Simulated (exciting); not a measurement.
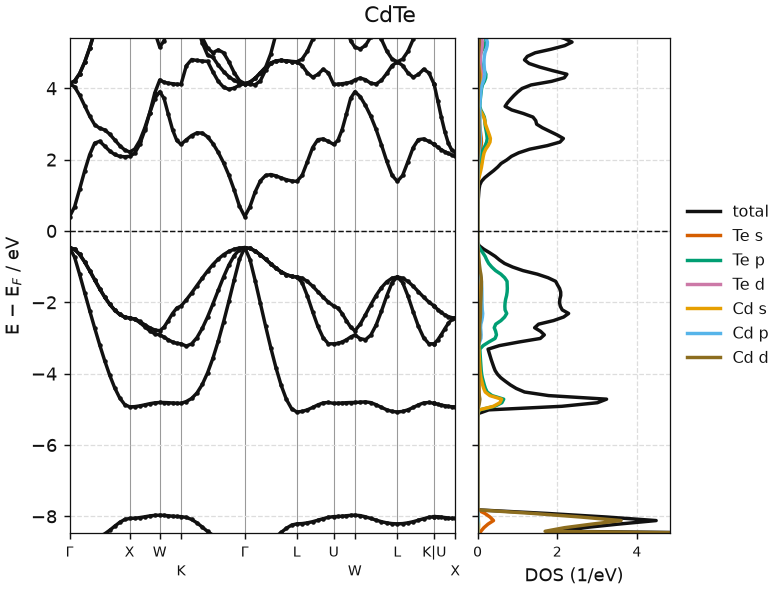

Band structure and density of states. Energies are counted from the Fermi level. The partial curves are projected inside the muffin-tin spheres; the rest of the total lies in parts that aren't drawn and between the spheres.

**Which Bravais lattice do the labels of the path belong to?**

A face-centred cubic lattice: the path Γ–X–W–K–Γ–L–U–W–L–K|U–X runs through the special points of its Brillouin zone.

Calculation on zincblende CdTe, space group F-43m (No. 216), 2 atoms in the primitive cell; cubic a = 6.410 Å.

Computed with exciting: PBE, all-electron LAPW+lo, shipped species files, valence relativity iora*, no spin polarisation, no spin-orbit coupling, 7×7×7 k mesh.

**Read off the fundamental gap and say whether it is direct.**

The bands leave a gap. The gap along this path is 0.87 eV and direct: both edges lie at Γ.

**How much do the top valence band and the lowest conduction band disperse along the path?**

The top valence band spans 2.3 eV and the lowest conduction band 3.5 eV.

Spin-orbit coupling is left out, which matters for Te. LDA, GGA and most meta-GGA functionals understate gaps.

Run time: the PBE band structure behind this (2 atoms in its input) took 2.8 min of wall time on one thread of Arm Neoverse V2. Launch command: `OMP_NUM_THREADS=1 exciting_smp`. The host was shared, so the time is rough.
